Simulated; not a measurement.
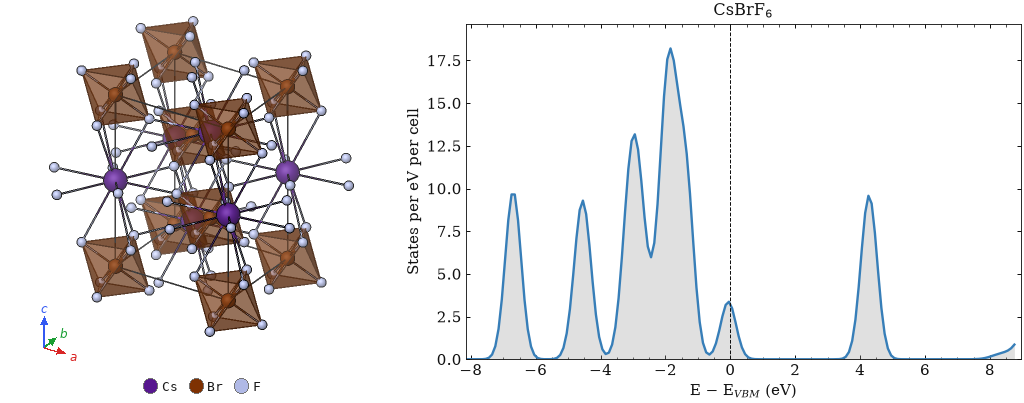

Density of states, beside the structure. Energies are counted from the top of the valence band. The DOS curve is built from the levels of the k mesh with Gaussians 0.55 eV wide, which also blur the band edges; ripples of that width can come from the mesh.

System: CsBrF₆, space group R-3, 8 atoms in the primitive cell, relaxed with r2SCAN.

```cif
data_structure
_symmetry_space_group_name_H-M 'R-3:H'
_symmetry_Int_Tables_number 148
_cell_length_a 7.8742
_cell_length_b 7.8742
_cell_length_c 7.9957
_cell_angle_alpha 90.000
_cell_angle_beta 90.000
_cell_angle_gamma 120.000
_cell_volume 429.34
loop_
_atom_site_label
_atom_site_type_symbol
_atom_site_symmetry_multiplicity
_atom_site_Wyckoff_symbol
_atom_site_fract_x
_atom_site_fract_y
_atom_site_fract_z
_atom_site_occupancy
Cs1 Cs 3 b 0.00000 0.00000 0.50000 1
Br1 Br 3 a 0.00000 0.00000 0.00000 1
F1 F 18 f 0.54741 0.82919 0.52878 1
```

Computed with an electronic-structure code: PBE, built-in PAW set, no spin polarisation, no spin-orbit coupling, 6×6×6 k mesh, 420 eV cutoff, Fermi-Dirac smearing of 0.02 eV.

Question: Is there a gap at the Fermi level, and how wide?

Answer: There is a gap; over the k points computed it is 4.10 eV (direct to within 0.02 eV).

Question: Where is the tallest peak of the filled states in the window?

Answer: Within the window shown, the tallest peak of the filled states lies 1.8 eV under the valence-band top, at about 18 states per eV and cell.

Spin-orbit coupling is left out, which matters for Br. LDA, GGA and most meta-GGA functionals understate gaps.

The PBE band structure behind this (8 atoms in its input) needed 7.4 s of wall time on 4 threads of Intel Xeon Platinum 8259CL (Skylake/Cascade Lake). The command was `dft run input.yaml --threads 4 --pin off --max-ram 7372MiB --backend cpu --events-out ev --progress --plain --runs-dir out`. The host was shared, and the program was a development build.
